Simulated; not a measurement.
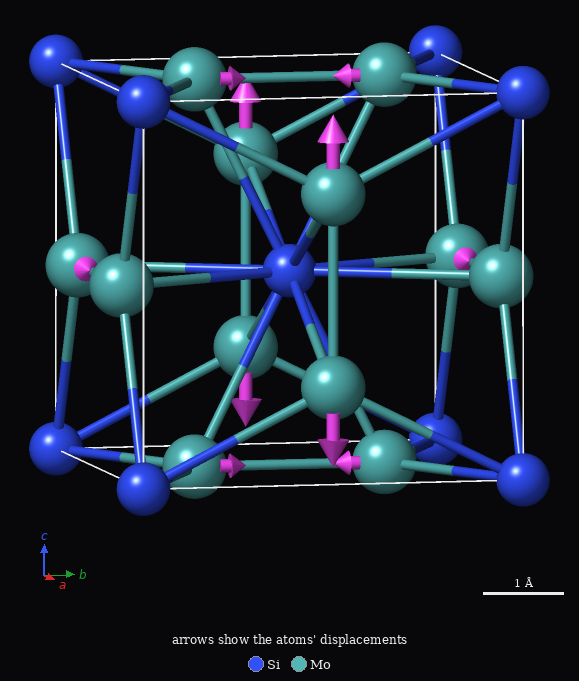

Normal modes of a crystal of SiMo$_{3}$, space group Pm-3n (No. 223), at the zone centre. The optical levels lie at 142 (×3), 186 (×3), 192 (×3), 209 (×3), 269, 280 (×2), 304 (×3), 326 (×3) cm⁻¹. One mode is drawn. Displacements are drawn as pink arrows; their common scale and sign are arbitrary. Style: ball-and-stick. Shown: the cell of the calculation, slightly off an axis.

All numbers below come from DFT PBE, scalar-relativistic, plane waves, PAW. Set-up: plane-wave cutoff 420 eV; k-point mesh 8 × 8 × 8; occupations gaussian; smearing width 0.15 eV; no spin polarisation.

> Which of these frequencies is the drawn mode's?

The level at 280 cm⁻¹. This is the E_g mode (doubly degenerate; one member of the set is drawn), optical level 6 of 8, counted from below, Raman-active by symmetry. The Si atoms stay at rest; atoms of one kind move against one another, with no net shift of their sublattice; of the bonds it mainly stretches Mo–Mo, some lengthening while others shorten.

The PBE phonon run behind this took 4.6 min on 2 threads of AMD EPYC 7571, with a peak memory of 1.4 GiB. The command was `dft run input.yaml --threads 2 --pin off --max-ram 5120MiB --backend cpu --events-out ev --progress --plain --runs-dir out`. The host was shared, so the time is rough. The program was a development build.
